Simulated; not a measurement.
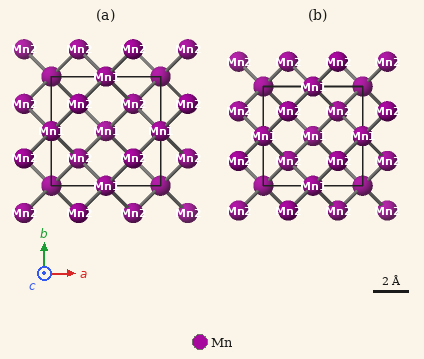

The structure of a crystal of Mn (a generated structure, set up in Fd-3m) before (left) and after (right) a relaxation, at one scale.

Style: ball-and-stick. Shown: the conventional cell (4 times the calculation's cell), along the c axis. Lengths and directions refer to the drawn axes.

Case: Ge → Mn on all its sites, cell and atoms relaxed.

Method: DFT PBEsol, scalar-relativistic, plane waves, PAW.

Input file:
```yaml
crystal:
  lattice:
    - [0.0, 3.1311609358, 3.1311609358]
    - [3.1311609358, 0.0, 3.1311609358]
    - [3.1311609358, 3.1311609358, 0.0]
  atoms:
    - { symbol: Mn, position: [0.5, 0.5, 0.5], spin: 4.48 }
    - { symbol: Mn, position: [0.75, 0.75, 0.75], spin: 4.48 }
basis:
  ecutwfc: 420
kpoints:
  mp_grid: { grid: [12, 12, 12] }
hamiltonian:
  xc: pbesol
scf:
  occupations: { method: gaussian, width: 0.1 }
output:
  forces: true
  stress: true
  eigenvalues: true
  populations: true
  write_density: true
  write_potential: true
  elf: true
  volumetric_format: npy
magnetization:
  spin_polarized: true
relax:
  adjacent_minimum: "off"
  f_tol: 0.01
  max_steps: 60
  cell: { stress_tol: 0.1 }
```

Launched with:
```bash
dft run input.yaml --threads 1 --pin off --max-ram 2560MiB --backend cpu --events-out ev --progress --plain --runs-dir out
```

Q: Describe what moved and what it gained.

A: The energy falls by 97.1 meV per atom in 4 accepted moves (5 points after the start). All forces vanish by symmetry, so only the cell relaxes. Pressure: −3.38 GPa at the start and −0.06 GPa at the end. At 1 point the geometry stayed and the basis and grid were re-selected for the new cell (energy shift of 1.3 meV per atom at most each time). No atom moves by more than 0.005 Å relative to the cell. Cell: a = b = c 6.262 → 5.692 Å (−9.1 %). Volume −24.9 %. Near-neighbour distances that change, for instance: Mn1–Mn2 2.712 → 2.465 Å. The space group stays Fd-3m (No. 227). The run may lie on a higher electronic state than the lowest, so the end point isn't shown to be the ground-state structure. Cost: 72 s on 1 thread of Arm Neoverse V2, on a shared host, peak memory 0.44 GiB.
